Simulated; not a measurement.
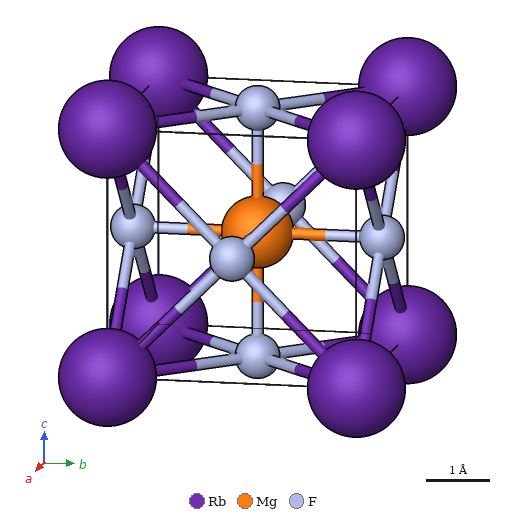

Shown here is a ball-and-stick view of the crystal, taken slightly off an axis. The lines enclose the conventional unit cell; boundary atoms appear with their images.

Size of the cell: a = 4.06 Å, b = 4.06 Å, c = 4.06 Å, α = 90.00°, β = 90.00°, γ = 90.00°.

Bond cut-offs: F–Mg up to 2.56 Å, F–Rb up to 3.60 Å (cut-off distances).

Question: What is the chemical formula?

Answer: RbMgF3. The cell holds 1 Rb, 1 Mg, 3 F, counting shared atoms by their share.

Question: What is the Hermann-Mauguin symbol of the space group?

Answer: Pm-3m (No. 221), with Rb on 1a, Mg on 1b and F on 3c.

Question: Which known structure type is this?

Answer: Cubic perovskite.

Question: What lies around Mg?

Answer: Each Mg has six F in an octahedral arrangement at about 2.0 Å.

Question: What kind of network do the bonds form?

Answer: The bonds build a three-dimensional framework.

The cell started as a structure listed in the Materials Project. Earlier steps of the study may have refined or changed the cell and positions. A calculation with the program used it as input.

Timing: the r2SCAN single point behind this (5 atoms in its input) took 3.3 s on one thread (processor not recorded). Command: `dft run input.yaml --threads 1 --pin off --max-ram 1536MiB --backend cpu --events-out ev --progress --plain --runs-dir out`. The program was a development build.
